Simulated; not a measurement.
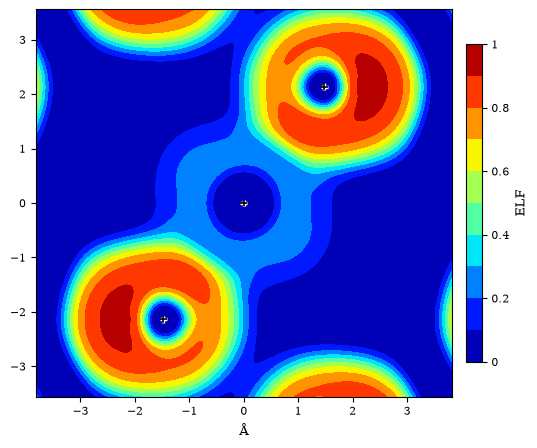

The ELF on a plane through atoms (crosses mark nuclei in the plane).

Method: DFT PBE, scalar-relativistic, plane waves, PAW.

Candidates:
A. SnS$_{2}$, a = 3.70 Å, b = 3.70 Å, c = 6.94 Å, α = 90.00°, β = 90.00°, γ = 120.00°. Space group P-3m1.
B. Si, a = 5.47 Å, b = 5.47 Å, c = 5.47 Å, α = 90.00°, β = 90.00°, γ = 90.00°. Space group Fd-3m.
C. SiO$_{2}$, a = 5.02 Å, b = 5.02 Å, c = 5.51 Å, α = 90.00°, β = 90.00°, γ = 120.00°. Space group P3₁21.

### Which system is this?

Candidate A: SnS$_{2}$ on the (110) plane of the conventional cell, which holds Sn and S. Sn–S (2.60 Å): the ELF peaks at about 0.85 in the valence shell of S, 0.8 Å from its nucleus, and is about 0.55 at the midpoint.

Time and hardware: 3 timed runs behind this (PBE cell relaxation) took 1.9 to 31 s of wall time each, on 2 to 4 threads of various AMD EPYC, Arm Neoverse and Intel Xeon processors. Shared hosts; development build.
